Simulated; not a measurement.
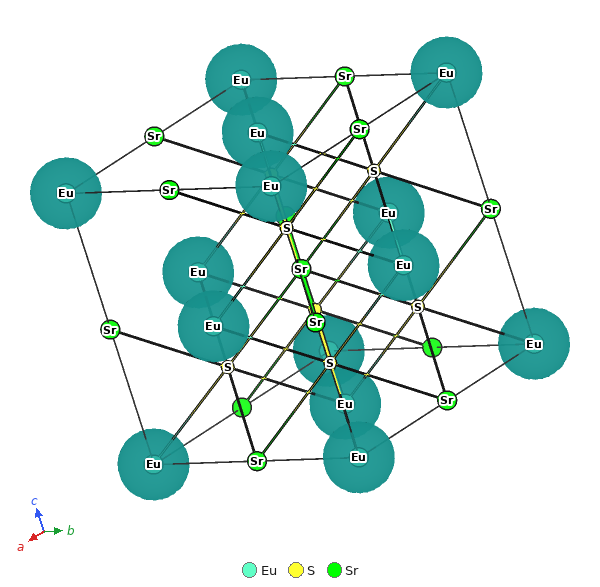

Figure 1: Sr$_{4}$Eu$_{4}$S$_{7}$ (cell with a defect). Isosurfaces of the spin density at +0.6 (teal) and −0.6 e/Å³ (pink), seen slightly off an axis. Sticks mark near contacts.

Hubbard U of 6 eV on Eu f only; spin-polarised.

Computed with DFT PBEsol+U, scalar-relativistic, plane waves, PAW.

Core electrons are frozen (PAW), and the valence fields are smoothed inside the atomic spheres.

```
Eu S Sr
1.0
    -4.18887    2.41845   -6.83797
     4.18887    2.41845   -6.83797
     0.00000   -4.83689   -6.83797
Eu S Sr
4 7 4
Cartesian
  -2.0919 -1.2060 -6.8417
  2.0969 -1.1893 -6.8523
  0.0174 2.4131 -6.8521
  4.1769 2.4133 -6.8523
  2.0971 -1.2051 -11.9925
  0.0036 2.4214 -11.9926
  0.0019 0.0024 -5.1544
  2.0974 1.2124 -8.5227
  -2.0917 1.2141 -8.5204
  0.0041 -2.4158 -8.5205
  0.0012 0.0021 -15.3584
  -2.0918 -1.2060 -17.0934
  2.0971 3.6208 -10.2495
  4.1829 0.0080 -10.2494
  0.0115 0.0084 -10.2494
```

Question: Describe the spin distribution.

Answer: The spin density sits on Eu: +6.9 μB (×4) in one cell of 15 atoms: parallel moments (a ferromagnetic arrangement) in this solution. The cell of the calculation (15 atoms) carries 28.5 μB of net spin moment. Only one sign reaches the isovalue.

Timing: the PBEsol+U relaxation behind this (15 atoms in its input) took 53 s of wall time on 8 threads of Arm Neoverse V2, with a peak memory of 1.9 GiB. Launch command: `dft run input.yaml --threads 8 --pin off --max-ram 14336MiB --backend cpu --events-out ev --progress --plain --runs-dir out`. The host was shared with other jobs. The program was a development build.
